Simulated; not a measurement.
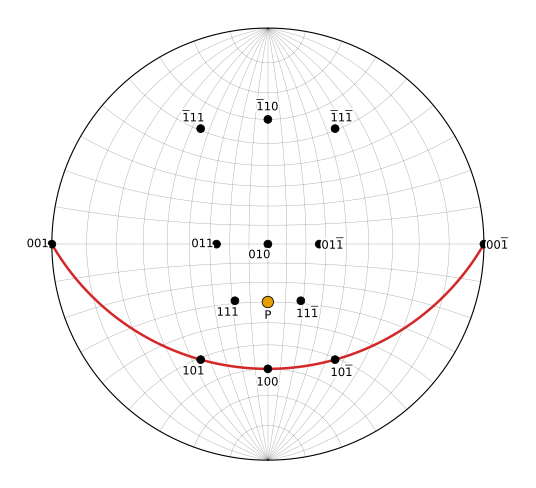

Stereographic projection of plane normals (upper hemisphere) centred on (0 1 0). Crystal: CaI2, the end point of a relaxation with the program, DFT PBE, scalar-relativistic, plane waves, PAW. Symmetry computed with spglib at a tolerance of 0.002 Å; standard conventional cell.

a = 4.544 Å, b = 4.544 Å, c = 7.808 Å, α = 90.00°, β = 90.00°, γ = 120.00°.

Question: Index the pole marked P.

Answer: P is (1 1 0), in four indices (1 1 −2 0), 30.0° from the centre.

Question: Which zone does the coloured great circle trace?

Answer: The zone [0 1 0]: its poles satisfy k = 0.

Question: What is the angle between the normals of (0 1 0) and (−1 1 1), and what are their d_hkl = 1/|g|?

Answer: 63.5°; d = 3.935 Å and 3.514 Å.

Cost: the PBE cell relaxation behind this (3 atoms in its input) took 30 s of wall time on one thread of Intel Xeon 6975P-C (Granite Rapids), with a peak memory of 0.47 GiB. The host was shared, so the time is rough. The program was a development build.
